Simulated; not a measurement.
MgO: geometry relaxation (part 4 of 4)

The same run, continued: MgO (slab, 24 atoms in the cell); DFT PBE+D3(BJ), scalar-relativistic, plane waves, PAW, no spin polarisation; cutoff 420 eV, 3×3×1 k-mesh, Gaussian smearing of 0.05 eV. The structure derives from an entry of the Crystallography Open Database. The input holds or restrains some coordinates. It belongs to a series of runs on one base structure; here: clean slab, lower planes held.

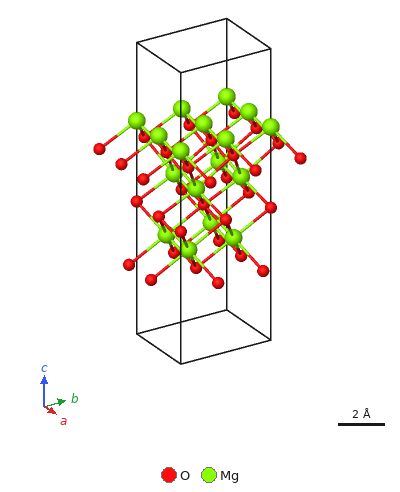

*The geometry at step 5 of the log (ball-and-stick view of the cell of the calculation, with the vacuum cut short, seen slightly off an axis; bonded neighbours outside the cell are drawn too).*

### The input
```yaml
crystal:
  lattice:
    - [5.9506164706, 0.0, 0.0]
    - [-2.9753082353, 5.1533850317, 0.0]
    - [0.0, 0.0, 22.0733225033]
  atoms:
    - { symbol: O, position: [0.1666666667, 0.3333333333, 0.3624284472] }
    - { symbol: O, position: [0.1666666667, 0.8333333333, 0.3624284472] }
    - { symbol: O, position: [0.6666666667, 0.3333333333, 0.3624284472] }
    - { symbol: O, position: [0.6666666667, 0.8333333333, 0.3624284472] }
    - { symbol: Mg, position: [0.3333333333, 0.1666666667, 0.4174570683] }
    - { symbol: Mg, position: [0.3333333333, 0.6666666667, 0.4174570683] }
    - { symbol: Mg, position: [0.8333333333, 0.1666666667, 0.4174570683] }
    - { symbol: Mg, position: [0.8333333333, 0.6666666667, 0.4174570683] }
    - { symbol: O, position: [0.5, 0.5, 0.4724856894] }
    - { symbol: O, position: [0.5, 0.0, 0.4724856894] }
    - { symbol: O, position: [0.0, 0.5, 0.4724856894] }
    - { symbol: O, position: [0.0, 0.0, 0.4724856894] }
    - { symbol: Mg, position: [0.6666666667, 0.3333333333, 0.5275143106] }
    - { symbol: Mg, position: [0.6666666667, 0.8333333333, 0.5275143106] }
    - { symbol: Mg, position: [0.1666666667, 0.3333333333, 0.5275143106] }
    - { symbol: Mg, position: [0.1666666667, 0.8333333333, 0.5275143106] }
    - { symbol: O, position: [0.8333333333, 0.6666666667, 0.5825429317] }
    - { symbol: O, position: [0.8333333333, 0.1666666667, 0.5825429317] }
    - { symbol: O, position: [0.3333333333, 0.6666666667, 0.5825429317] }
    - { symbol: O, position: [0.3333333333, 0.1666666667, 0.5825429317] }
    - { symbol: Mg, position: [0.0, 0.5, 0.6375715528] }
    - { symbol: Mg, position: [0.0, 0.0, 0.6375715528] }
    - { symbol: Mg, position: [0.5, 0.5, 0.6375715528] }
    - { symbol: Mg, position: [0.5, 0.0, 0.6375715528] }
basis:
  ecutwfc: 420
kpoints:
  mp_grid: { grid: [3, 3, 1] }
hamiltonian:
  xc: pbe
  dispersion: d3bj
scf:
  occupations: { method: gaussian, width: 0.05 }
output:
  forces: true
  eigenvalues: true
  write_density: true
  write_potential: true
  elf: true
  volumetric_format: npy
relax:
  adjacent_minimum: "off"
  f_tol: 0.03
  max_steps: 70
  constraints: [{ sites: [0, 1, 2, 3, 4, 5, 6, 7, 8, 9, 10, 11] }]
efield:
  axis: 3
  dipole_correction: true
  ramp_width: 0.04
```

Launched with:
```bash
dft run input.yaml --threads 4 --pin off --max-ram 10240MiB --backend cpu --events-out ev --progress --plain --runs-dir out
```

### Results in brief

| quantity | value |
| --- | --- |
| outcome | converged under the restraints of the input |
| electrons treated | 192 |
| free energy | −29912.9522 eV |
| work function, top face | 4.58 eV |
| work function, bottom face | 10.07 eV |
| Fermi energy | −1.421 eV |
| gap on the k-point mesh | none (metallic) |
| final volume | 676.90 Å³ |
| work function (upper face) | 4.58 eV |
| largest force (length of the vector) at the end, held atoms and coordinates included | 2.739 eV/Å |
| hardware | 4 threads of Arm Neoverse V2, 24 GiB of memory available, shared host |
| wall time | 38 s (CPU time 2.5 min) |
| peak memory | 1.3 GiB |

### Notes

The program warns: the exchange-correlation potential is rough where the density is thin.
